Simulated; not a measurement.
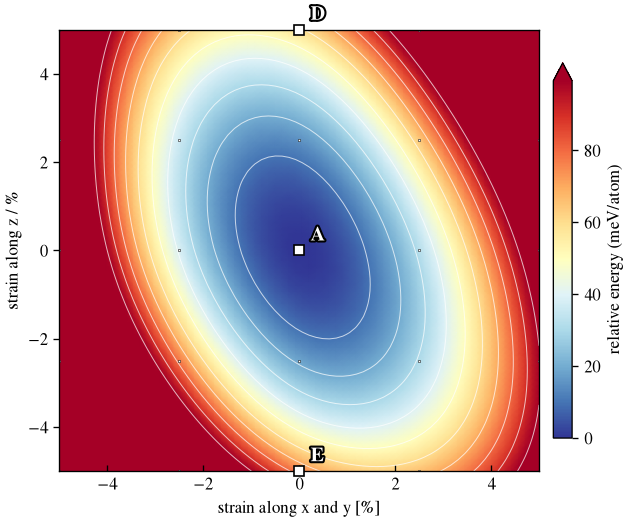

W₂N (P-3m1, No. 164; 9 atoms in the cell). The cell is strained homogeneously, by one strain along x and y and another along z, with fractional coordinates fixed (x along [1 0 0], z along [0 0 1] of the conventional cell). First axis: strain along x and y. Second axis: strain along z. Grid: 5 × 5 points. Points are written as (first, second). Energies: meV/atom, counted from the lowest grid point. Level of theory: DFT PBEsol, scalar-relativistic, plane waves, PAW. Settings: cutoff 420 eV, k-mesh 18×18×4 in the order of the run's cell vectors, gaussian smearing 0.15 eV, no spin polarisation.

The picture shows a smooth colour map with a few white contour lines, dots at the grid points, one colour for all values above the top of the scale, lettered points. Between grid points the surface is interpolated.

> Is D the lowest point of the computed grid?

No. D lies 59 meV/atom above the lowest grid point, which is at (0.0 %, 0.0 %).

> Rank the lettered points by energy, lowest first.

A (0 meV/atom), D (59 meV/atom), E (77 meV/atom).
